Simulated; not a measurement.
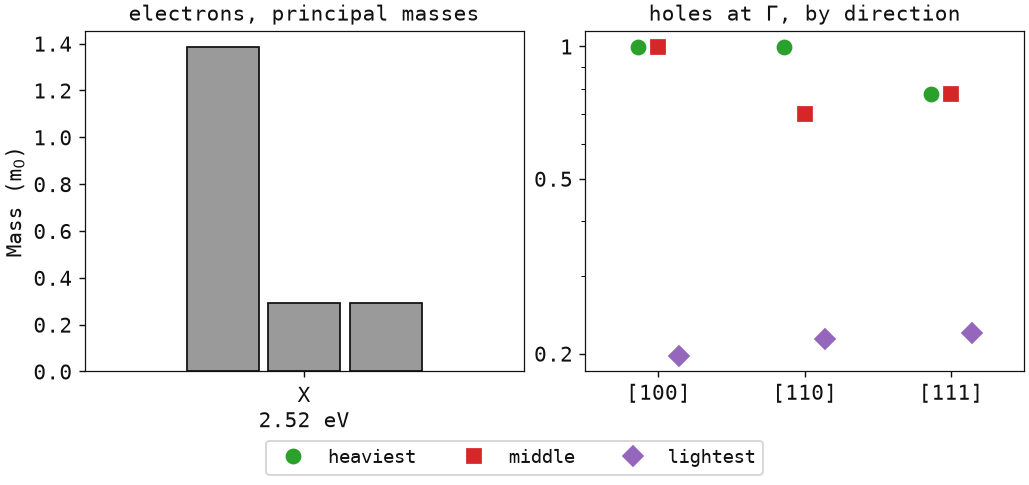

Effective masses at the band extrema of rocksalt CaSe, space group Fm-3m (No. 225), 2 atoms in the primitive cell, in a cell relaxed beforehand (cubic a = 5.935 Å), in units of the free-electron mass, from finite differences of the levels. Left, the three principal masses of each conduction valley, with its energy above the valence top; right, the masses of the bands that meet at the valence top.

Computed with an electronic-structure code: r2SCAN, built-in PAW set, no spin polarisation, no spin-orbit coupling, 8×8×8 k mesh, 500 eV cutoff, fixed occupations.

Question: What are the masses of the lowest valley?

Answer: It lies at X, 2.52 eV above the valence top, with one mass of 1.38 and two of 0.291. Its 3 equivalent valleys give a density-of-states mass N^(2/3) (m1 m2 m3)^(1/3) = 1.02, and averaged over them a conductivity mass 3/(1/m1 + 1/m2 + 1/m3) = 0.395.

Question: How do the hole masses depend on direction?

Answer: Along [100] 0.999, 0.999 and 0.198; along [110] 0.999, 0.701 and 0.216; along [111] 0.779, 0.779 and 0.222.

Spin-orbit coupling is left out, which matters for Se. The PAW data sets were made with another functional. LDA, GGA and most meta-GGA functionals understate gaps. Without spin-orbit coupling the bands that meet at the top aren't the heavy and light holes of experiment. An understated gap makes light masses too light.

Time and hardware: a run of the calculation behind this (2 atoms in its input) took 5.9 s (wall time) on one thread of Arm Neoverse V1, with a peak memory of 0.39 GiB. Command: `dft run input.yaml --threads 1 --pin off --max-ram 3072MiB --backend cpu --events-out ev --progress --plain --runs-dir out`. The host was shared, and the program was a development build.
